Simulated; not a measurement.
**Single-point calculation of KNbO$_{3}$**

- system: KNbO$_{3}$ (P4mm, 5 atoms in the cell)
- method: DFT, PBE, plane waves, norm-conserving potentials, no spin polarisation

The structure derives from an entry of the Crystallography Open Database. Figures and captions count atoms from 1; the log counts them from 0 in places.

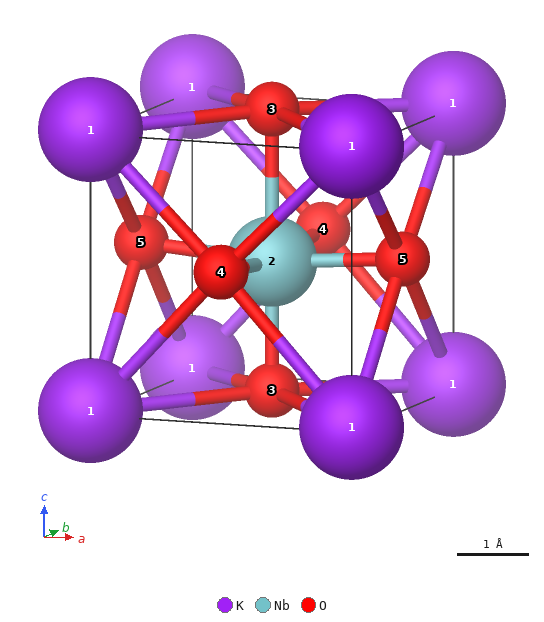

Figure 1. The input geometry (ball-and-stick view of the cell of the calculation, seen slightly off an axis; atoms are numbered from 1 in the order of the input).

## The input
```yaml
crystal:
  lattice:
    - [3.996, 0.0, 0.0]
    - [0.0, 3.996, 0.0]
    - [0.0, 0.0, 4.063]
  atoms:
    - { symbol: K, position: [0.0, 0.0, 0.0173671338] }
    - { symbol: Nb, position: [0.5, 0.5, 0.502057658] }
    - { symbol: O, position: [0.5, 0.5, 0.0432643813] }
    - { symbol: O, position: [0.5, 0.0, 0.5396554135] }
    - { symbol: O, position: [0.0, 0.5, 0.5396554135] }
basis:
  ecutwfc: 420
kpoints:
  mp_grid: { grid: [4, 4, 4] }
hamiltonian:
  xc: pbe
  pseudopotentials: { kind: nc, accuracy: standard }
scf:
  occupations: { method: gaussian, width: 0.02 }
  algorithm: density_mixing
output:
  forces: true
  eigenvalues: true
  stress: true
```

Launched with:
```bash
dft run input.yaml --threads 1 --pin off --max-ram 2560MiB --backend cpu --events-out ev --progress --plain --runs-dir out
```

## Log
```
Warning: basis.ecutwfc = 420 eV is below the records' recommended 1142.878222 eV, and the density's cutoff is lower with it unless basis.ecutrho_ratio is high enough to keep the records' density cutoff: compare with a run at a higher cutoff
Engine: dft, aarch64-unknown-linux-gnu
Pseudopotentials: kind: nc
Pseudopotential: K, nc, valence charge 9, recommended cutoff 1006.821291 eV (normal), K.nc.paw (PseudoDojo's, or run here from an input of PseudoDojo's; its table is named by hamiltonian.pseudopotentials.accuracy)
Pseudopotential: Nb, nc, valence charge 13, recommended cutoff 1115.666836 eV (normal), Nb.nc.paw (PseudoDojo's, or run here from an input of PseudoDojo's; its table is named by hamiltonian.pseudopotentials.accuracy)
Pseudopotential: O, nc, valence charge 6, recommended cutoff 1142.878222 eV (normal), O.nc.paw (PseudoDojo's, or run here from an input of PseudoDojo's; its table is named by hamiltonian.pseudopotentials.accuracy)
Functional definition: PBE
  parameter kappa = 0.804
  parameter beta = 0.06672455060314922
  exchange = pbe_x(kappa = kappa, mu = beta*pi^2/3)
  correlation = pbe_c(beta = beta)
Crystal: 5 atoms, lattice volume = 64.878 Å³
Basis set: ecut = 420 eV, 1277 PW (Γ), exchange–correlation on 54×54×60 points (8 copies of the dense FFT grid, shifted against one another)
Bands: 25, of which v1, the nominal top of the filled ones, is band 20 counted from 1 (19 counted from 0)
Symmetry: 8 space group operations
Space group: P4mm (ITA 99), of the structure as read, at distance tolerance 4.0e-5 Å
k-points: 18 of 64 (time reversal used)
Non-local potential: K, projectors of the file, l = 0: 2, l = 1: 2, l = 2: 2
Non-local potential: Nb, projectors of the file, l = 0: 2, l = 1: 2, l = 2: 2
Non-local potential: O, projectors of the file, l = 0: 2, l = 1: 2, l = 2: 1
Initial density: superposition of atomic densities (chi_scale 0.1, normalization cell, long waves kept (reshape's long-wave potential 0.00 eV rms))
Initial wavefunctions: pseudopotential atomic-orbital guess
Functional: x = pbe(κ = 0.804, μ = 0.2195149727645171), c = pbe(β = 0.06672455060314922)
SCF iter   1: F=—  HF=-3842.457348 eV  |F-HF|=—  |Δ(HF+E_count)|=         —  Δρ=1.47e-1  dr2=6.12e0  ethr=3.10e-3  ⟨swp⟩=10.0  Hψ=2642  notcnv=0
preconditioner: auto → Resta (q_TF=auto, 2.517 Å⁻¹)  ε∞=4.5  [insulator: Δε(μ)=1.803 eV  Ē_g=13.517 eV  σ=0.020 eV  W_gap=1.00  n_scr=18 (ndim 8)  ℏωp=25.3 eV  f_vac=0.000  D(μ)=0.00/eV (n_scr^D=0)  ε∞_Penn≈4.5]
SCF iter   2: F=—  HF=-3840.794514 eV  |F-HF|=—  |Δ(HF+E_count)|=    1.66e0  Δρ=6.62e-2  dr2=1.40e0  ethr=3.10e-3  ⟨swp⟩=2.7  Hψ=955  notcnv=0  defer=18
SCF iter   3: F=—  HF=-3840.450985 eV  |F-HF|=—  |Δ(HF+E_count)|=   3.44e-1  Δρ=2.03e-2  dr2=2.24e-1  ethr=3.10e-3  ⟨swp⟩=3.6  Hψ=957  notcnv=0
automatic band count: iteration 3 solves 24 bands in place of 25: the levels show a gap, and the empty bands left out lie too high to hold charge; the band table lists the bands solved (type scf.n_extra_bands for more)
SCF iter   4: F=—  HF=-3840.403241 eV  |F-HF|=—  |Δ(HF+E_count)|=   4.77e-2  Δρ=6.19e-3  dr2=2.01e-2  ethr=5.59e-4  ⟨swp⟩=2.4  Hψ=776  notcnv=0
SCF iter   5: F=—  HF=-3840.401619 eV  |F-HF|=—  |Δ(HF+E_count)|=   1.62e-3  Δρ=1.32e-3  dr2=9.77e-4  ethr=5.02e-5  ⟨swp⟩=2.3  Hψ=732  notcnv=0
SCF iter   6: F=—  HF=-3840.401841 eV  |F-HF|=—  |Δ(HF+E_count)|=   2.21e-4  Δρ=9.93e-4  dr2=5.52e-4  ethr=2.44e-6  ⟨swp⟩=2.0  Hψ=700  notcnv=0
SCF iter   7: F=—  HF=-3840.401749 eV  |F-HF|=—  |Δ(HF+E_count)|=   9.21e-5  Δρ=1.25e-4  dr2=4.92e-6  ethr=1.38e-6  ⟨swp⟩=2.0  Hψ=674  notcnv=0
SCF iter   8: F=—  HF=-3840.413479 eV  |F-HF|=—  |Δ(HF+E_count)|=   1.17e-2  Δρ=9.07e-5  dr2=1.96e-6  ethr=1.23e-8  ⟨swp⟩=2.0  Hψ=792  notcnv=0
SCF iter   9: F=-3840.413479 eV  HF=-3840.413479 eV  |F-HF|=3.81e-8  |Δ(HF+E_count)|=   1.68e-7  Δρ=1.36e-5  dr2=4.02e-8  ethr=2.50e-10  ⟨swp⟩=5.2  Hψ=2494  notcnv=0
SCF 1 converged in 9 iterations: F = -3840.413479 eV  dr2 = 4.02e-8
SCF converged after 9 iterations
Free energy (F): -3840.413479 eV
Harris-Foulkes:  -3840.413479 eV  (|F-HF|=3.81e-8)
Internal energy: -3840.413479 eV  (E = F + TS)
E sigma→0 (E₀):  -3840.413479 eV
Fermi energy:    9.412486 eV
--- Per-component energies (eV) ---
  E_band       = -222.622995
  E_kinetic    = 1581.154734
  E_local      = -2712.407844  (includes V_loc(G=0)·N_el)
  E_nonlocal   = 189.023807
  E_hartree    = 761.516228
  E_xc         = -863.943818
  E_vxc        = -803.424925  (∫ρ·V_xc dr)
  E_ewald      = -2795.756585
  E_smearing   = -0.000000  (= −TS)
  E_closure    = 0.000000  (closes the sum)
  Σ components = -3840.413479   (vs F -3840.413479, Δ=0.00e0)
--- Forces (eV/Å), atoms counted from 1 ---
  atom   1  K      0.00000000     0.00000000     0.01387688
  atom   2  Nb     0.00000000     0.00000000    -0.04990926
  atom   3  O     -0.00000000     0.00000000    -0.26894580
  atom   4  O      0.00000000     0.00000000     0.15234674
  atom   5  O     -0.00000000     0.00000000     0.15234674
  max |Σ_I F_I| component: 2.85e-4 eV/Å
--- Stress (GPa, compression-positive) ---
        3.547239       0.000000      -0.000000
        0.000000       3.547239       0.000000
       -0.000000       0.000000       7.761073
  P = ⅓ Tr σ = 4.9518 GPa (49.518 kbar)
--- Band table (eV; the first three rows and the last of 18) ---
  k-point 0: bands = ["-46.0380", "-22.2154", "-22.0990", "-22.0990", "-18.4734", "-9.9002", "-9.5459", "-9.5391", "-2.4672", "-2.4625", "-2.4625", "6.3777", "6.4217", "6.4217", "7.0687", "7.0687", "7.3988", "7.5170", "7.7131", "7.7131", "10.1041", "10.7436", "10.7436", "13.7948"]
  k-point 1: bands = ["-46.0241", "-22.2747", "-22.0981", "-22.0981", "-18.4480", "-9.8501", "-9.5414", "-9.1870", "-2.4476", "-2.4476", "-2.4169", "4.8320", "6.0225", "6.0225", "6.7556", "6.7556", "6.9185", "7.2555", "7.8044", "7.8044", "10.1528", "11.8336", "11.8336", "13.8092"]
  k-point 2: bands = ["-46.0025", "-22.3406", "-22.0923", "-22.0923", "-18.4211", "-9.8591", "-9.5368", "-8.7109", "-2.4331", "-2.4331", "-2.3655", "3.4801", "5.6767", "5.6767", "6.5818", "6.5818", "6.5956", "7.0224", "7.8789", "7.8789", "10.2050", "12.9047", "12.9047", "13.8292"]
  k-point 17: bands = ["-46.0270", "-22.3628", "-22.2524", "-22.2524", "-18.4104", "-8.7120", "-8.5956", "-8.5956", "-2.7050", "-2.7050", "-2.6813", "3.1118", "3.2449", "4.2095", "4.6063", "4.6136", "4.6136", "8.4756", "8.4756", "8.6853", "13.8891", "13.8891", "13.9920", "17.2904"]
```

## Key numbers

```json
{"quantity": "outcome", "value": "converged"}
{"quantity": "space group (tolerance 0.01 Å)", "value": "P4mm (99)"}
{"quantity": "electrons treated", "value": "40"}
{"quantity": "free energy", "value": "−3840.4135 eV"}
{"quantity": "Fermi energy", "value": "9.412 eV"}
{"quantity": "gap on the k-point mesh", "value": "1.38 eV"}
{"quantity": "pressure", "value": "4.95 GPa"}
{"quantity": "largest force (length of the vector)", "value": "0.269 eV/Å"}
{"quantity": "hardware", "value": "1 thread of Arm Neoverse V1, 24 GiB of memory available, shared host"}
{"quantity": "wall time", "value": "3.3 s"}
{"quantity": "peak memory", "value": "0.26 GiB"}
```

## Remarks

Settings chosen away from the usual ones: scf.algorithm set to density_mixing; hamiltonian.pseudopotentials set to {"kind": "nc", "accuracy": "standard"}; kpoints.mp_grid.grid set to [4, 4, 4] (from [8, 8, 8]). These settings are looser than, or depart from, a standard set-up, so the numbers are not reference values for this system. Warnings of the run: the cutoff is below the recommended one.
